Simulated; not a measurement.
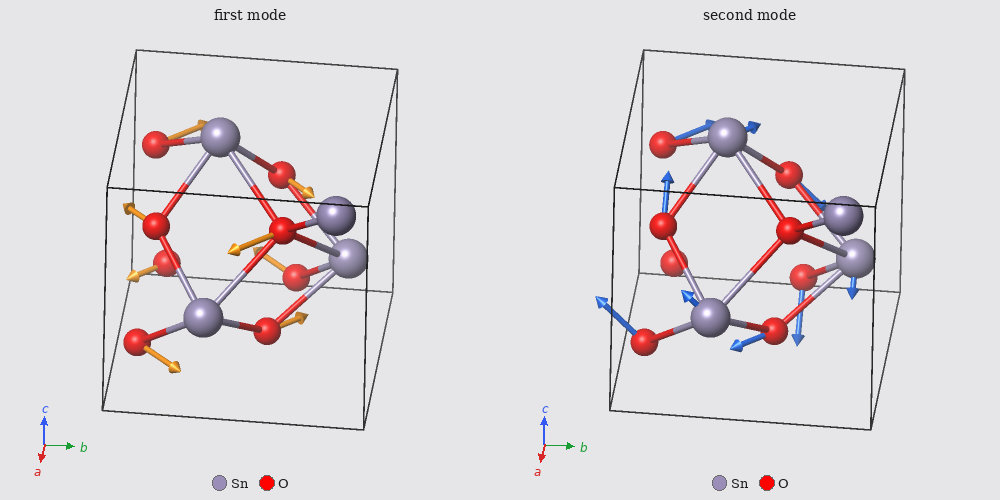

The system is SnO₂ (R3m, No. 160; 12 atoms in the cell); the picture shows the reference structure; its two panels give the patterns of the first and the second mode as arrows. The energy is mapped over two normal modes frozen in (zone-centre modes of the 12-atom cell of this scan). First axis: amplitude of mode 1 (109i cm⁻¹), largest displacement. Second axis: amplitude of mode 3 (40i cm⁻¹), largest displacement. Nothing is relaxed (the cell and all other modes fixed). The grid has 11 × 11 points; 61 points were computed and 60 follow by symmetry. Points are written as (first, second). Energies: meV per cell, counted from the lowest grid point. Computed with DFT LDA+D3(BJ), scalar-relativistic, plane waves, PAW. Settings: cutoff 520 eV, k-mesh 6×6×6, gaussian smearing 0.05 eV, no spin polarisation.

Its coordinates:

```yaml
crystal:
  lattice:
    - [3.55753, 2.05394, 2.90709]
    - [-3.55753, 2.05394, 2.90709]
    - [0.00000, -4.10788, 2.90709]
  atoms:
    - { symbol: Sn, position: [0.86450, 0.86450, 0.86450] }
    - { symbol: Sn, position: [0.36477, 0.36477, 0.86484] }
    - { symbol: Sn, position: [0.36477, 0.86484, 0.36477] }
    - { symbol: Sn, position: [0.86484, 0.36477, 0.36477] }
    - { symbol: O, position: [0.14824, 0.58120, 0.58120] }
    - { symbol: O, position: [0.58120, 0.14824, 0.58120] }
    - { symbol: O, position: [0.58120, 0.58120, 0.14824] }
    - { symbol: O, position: [0.63847, 0.63847, 0.63847] }
    - { symbol: O, position: [0.14865, 0.14865, 0.14865] }
    - { symbol: O, position: [0.09097, 0.09097, 0.63887] }
    - { symbol: O, position: [0.09097, 0.63887, 0.09097] }
    - { symbol: O, position: [0.63887, 0.09097, 0.09097] }
```

Range: amplitude of mode 1 (109i cm⁻¹), largest displacement from −0.187 to 0.187 Å; amplitude of mode 3 (40i cm⁻¹), largest displacement from −0.098 to 0.098 Å.

> What will the energy surface look like?

The lowest grid point is at (−0.112 Å, 0.000 Å); the map holds 2 wells of about this depth. The reference structure, at (0.000 Å, 0.000 Å), is a maximum of this map. No other kind of well shows on this grid. Relaxing all atoms from the lowest point lowers the energy by a further 1187.3 meV. The highest grid point, (−0.187 Å, −0.098 Å), lies 80.6 meV above the lowest. On the interpolated surface the easiest way out of the lowest well to a well of about the same depth near (0.112 Å, 0.000 Å) passes a barrier of about 15 meV. The reference (R3m) is not the lowest structure on this map: a distortion lowers the energy (space group P1 at the lowest grid point). The gap on the k-mesh is 0.9 eV at the lowest point and runs from 0.9 to 1.0 eV over the map.

```
second ↓, first →  −0.187  −0.150  −0.112  −0.075  −0.037  0.000  0.037  0.075  0.112  0.150  0.187
            0.098    79.8    40.5    22.5    16.8    16.2   16.5   16.2   16.8   22.7   40.9   80.6
            0.078    58.1    25.6    13.2    11.6    13.5   14.6   13.5   11.6   13.4   26.0   58.9
            0.059    42.1    14.9     6.9     8.4    12.4   14.2   12.4    8.5    7.1   15.3   42.9
            0.039    31.3     7.8     2.9     6.7    12.1   14.4   12.1    6.8    3.0    8.1   31.9
            0.020    25.0     3.8     0.7     5.9    12.1   14.7   12.1    5.9    0.7    4.0   25.4
            0.000    23.1     2.6     0.0     5.7    12.2   14.8   12.2    5.7    0.0    2.6   23.1
           −0.020    25.4     4.0     0.7     5.9    12.1   14.7   12.1    5.9    0.7    3.8   25.0
           −0.039    31.9     8.1     3.0     6.8    12.1   14.4   12.1    6.7    2.9    7.8   31.3
           −0.059    42.9    15.3     7.1     8.5    12.4   14.2   12.4    8.4    6.9   14.9   42.1
           −0.078    58.9    26.0    13.4    11.6    13.5   14.6   13.5   11.6   13.2   25.6   58.1
           −0.098    80.6    40.9    22.7    16.8    16.2   16.5   16.2   16.8   22.5   40.5   79.8
```

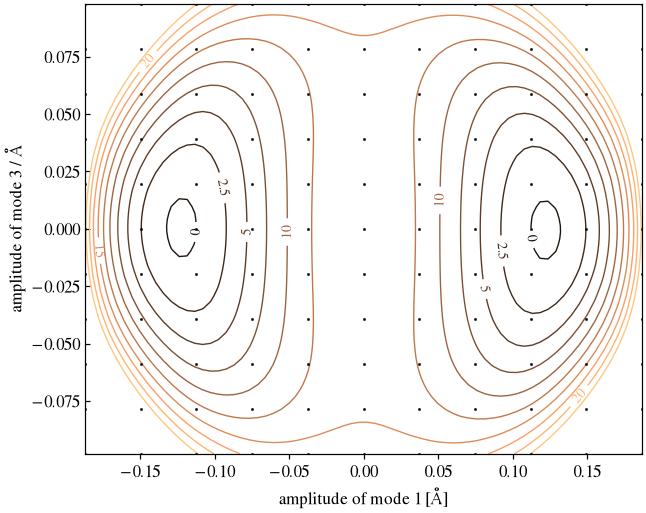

In the figure: contour lines labelled in meV (none above 22.5), dots at the grid points. Between grid points the surface is interpolated.

The whole map (61 points run) took 15 min on 4 threads of Intel(R) Xeon(R) 6975P-C (Granite Rapids) (shared host).

PAW datasets: the set soft_1.
